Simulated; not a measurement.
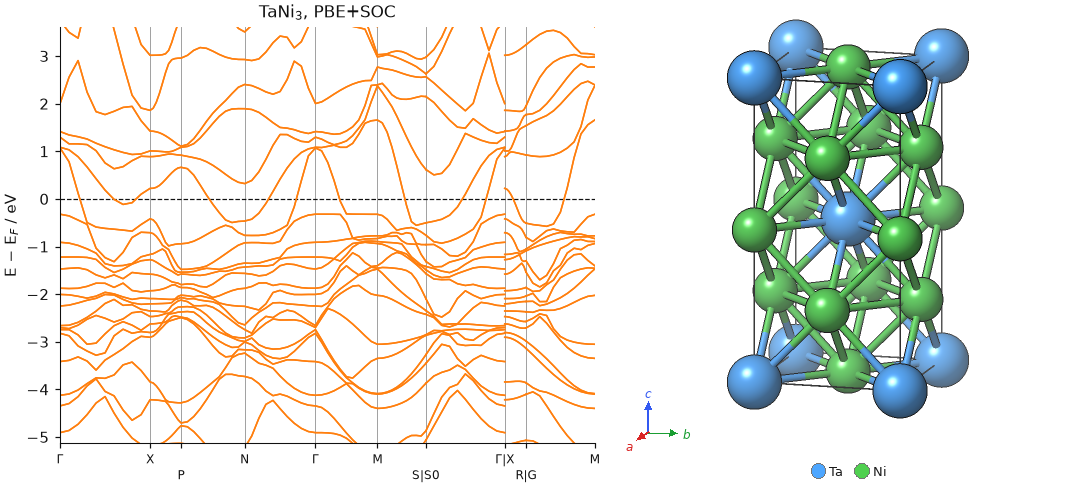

Band structure of TaNi₃, space group I4/mmm (No. 139), 4 atoms in the cell, TaNi3 type, beside the structure. Method: DFT PBE, spin-orbit coupling, plane waves, PAW, 10×10×10 k mesh, Gaussian smearing of 0.05 eV. Energies are counted from the Fermi level.

A metal: 4 spinor bands cross the Fermi level along this path (the two partners of a degenerate pair count as two). Bands cross the Fermi level on Γ–X, P–N, N–Γ, Γ–M, M–S, S0–Γ, X–R and G–M, and not on X–P. At P the nearest levels lie 0.94 eV below and 0.66 eV above the Fermi level.

The PBE single point with spin-orbit coupling behind this needed 1.8 min on 4 threads of Intel Xeon Platinum 8488C (Sapphire Rapids). Shared host; development build.
